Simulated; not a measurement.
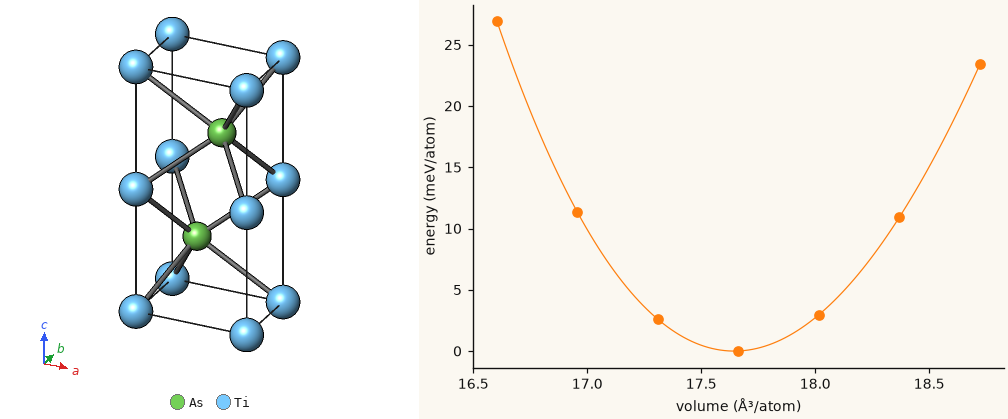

The figure shows the energy against volume for TiAs, space group P6_3/mmc (No. 194). The conventional cell is drawn beside the plot.

Starting cell:
```yaml
crystal:
  lattice:
    - [3.68019, 0.00000, 0.00000]
    - [-1.84009, 3.18714, 0.00000]
    - [0.00000, 0.00000, 6.02367]
  atoms:
    - { symbol: As, position: [0.33333, 0.66667, 0.25000] }
    - { symbol: As, position: [0.66667, 0.33333, 0.75000] }
    - { symbol: Ti, position: [0.00000, 0.00000, 0.00000] }
    - { symbol: Ti, position: [0.00000, 0.00000, 0.50000] }
```

How it was computed, with an electronic-structure code: plane-wave DFT, no spin polarisation; energies at scaled volumes of the given cell, shape and fractions fixed, counted from the fit's minimum, third-order Birch-Murnaghan fit. Level: r2SCAN.

- k mesh: 8×8×5
- occupations: Fermi–Dirac
- smearing width: 0.05 eV
- potentials: built-in PAW
- wave cutoff: 500 eV
- density cutoff: 2000 eV

This calculation gives: equilibrium volume 17.64 Å³/atom and bulk modulus 126 GPa.

Now the level changes from r2SCAN to LDA. The second calculation uses wave cutoff 420.0 eV. How do these quantities change?

The equilibrium volume falls from 17.64 to 16.71 Å³/atom (−5.3 %) and the bulk modulus rises from 126 to 138 GPa (+10 %).

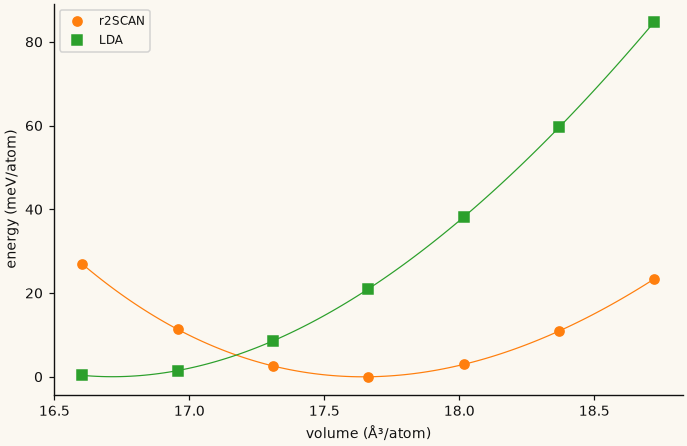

The two results together.

For both, limits of the calculation: the atomic fractions, and in a volume scan the shape, are frozen while scaling, which makes layered, chain and framework solids too stiff.

V0 and the bulk modulus come from third-order Birch–Murnaghan fits.

Wall times with 4 atoms in the input: LDA single point (7 runs), 2.4 to 3.4 s each; r2SCAN single point (7 runs), 4.7 to 8.7 s each; LDA equation of state, 20 s; r2SCAN equation of state, 48 s. They ran on 2 threads of Intel Xeon at 2.7 GHz. The times give a sense of scale, and aren't a controlled comparison. The hosts were shared with other jobs. The program was a development build.
